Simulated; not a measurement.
# GdS: what the fields show

```yaml
crystal:
  lattice:
    - [5.59120, 0.00000, 0.00000]
    - [0.00000, 5.59120, 0.00000]
    - [0.00000, 0.00000, 5.59120]
  atoms:
    - { symbol: Gd, position: [0.00000, 0.00000, 0.00000] }
    - { symbol: Gd, position: [0.50000, 0.50000, 0.00000] }
    - { symbol: Gd, position: [0.50000, 0.00000, 0.50000] }
    - { symbol: Gd, position: [0.00000, 0.50000, 0.50000] }
    - { symbol: S, position: [0.50000, 0.00000, 0.00000] }
    - { symbol: S, position: [0.00000, 0.50000, 0.00000] }
    - { symbol: S, position: [0.00000, 0.00000, 0.50000] }
    - { symbol: S, position: [0.50000, 0.50000, 0.50000] }
```

Space group Fm-3m; a structure from a database of computed crystals, not necessarily the ambient phase; computed pressure about −5 GPa in this cell; spin-polarised.

Method: DFT, LDA, PAW with the program's default frozen-core files, scalar-relativistic.

In a PAW calculation such maps are meaningful between the atoms, not at the nuclei.

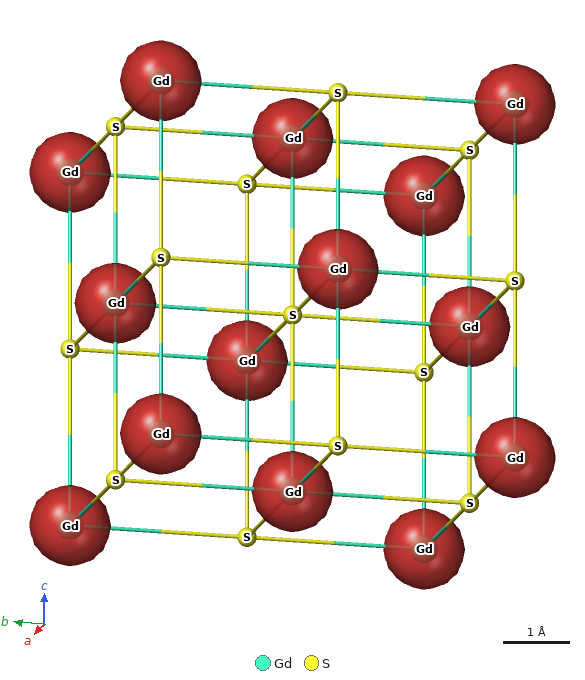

Figure 1. Isosurface of the spin density (up minus down) at +2 e/Å³ (red), seen at an oblique angle. Sticks mark near contacts.

> Which atoms carry the moments, and with what signs?

The spin density sits on Gd: +6.7 μB (×4) in one cell of 8 atoms: parallel moments, as they must be, since the calculation's own cell holds one magnetic site. The cell of the calculation (2 atoms) carries 6.8 μB of net spin moment.

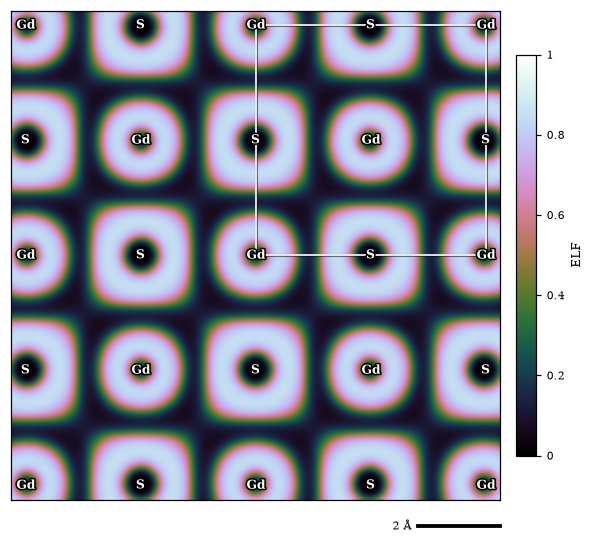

Figure 2. Electron localisation function on the (001) plane of the conventional cell.

> Read the bonding off the picture.

The plane passes through Gd and S nuclei.
Gd–S (2.80 Å): the ELF peaks at about 0.85 in the valence shell of S, 0.8 Å from its nucleus, and drops to about 0.15 between the two atoms; no shared electron pair shows on this line.
The features right at Gd lie inside the PAW spheres, where the map follows smoothed inner orbitals and isn't to be read closely.

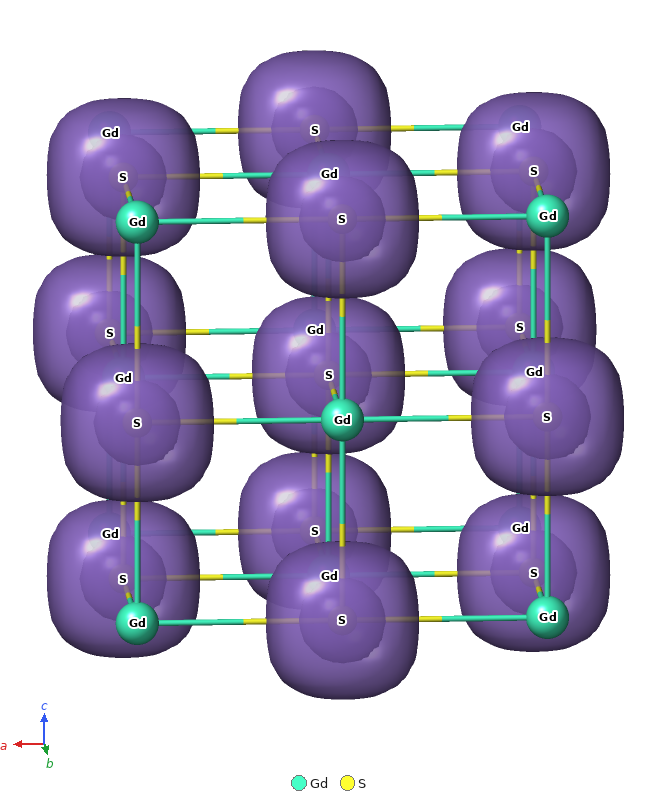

Figure 3. Isosurface of the electron localisation function at 0.75 (purple), seen at an oblique angle. Core shells and regions of very low density are left out. Sticks mark near contacts.

> What do the ELF domains correspond to?

The surface consists of four regions wrapped around S (the valence shell of each), counted in one cell of 8 atoms. Any copies at cell faces, edges or corners count once.

> Does the calculation give a band gap?

It has no gap at the Fermi level in this calculation; for some compounds with open d or f shells that is a failure of the functional, or of the magnetic order tried, and not a property.

The run behind this (2 atoms in its input) took 15 s of wall time on one thread of Arm Neoverse V1, with a peak memory of 0.42 GiB. Launch command: `dft run input.yaml --threads 1 --pin off --max-ram 3072MiB --backend cpu --events-out ev --progress --plain --runs-dir out`. The host was shared, so the time is rough. The program was a development build.
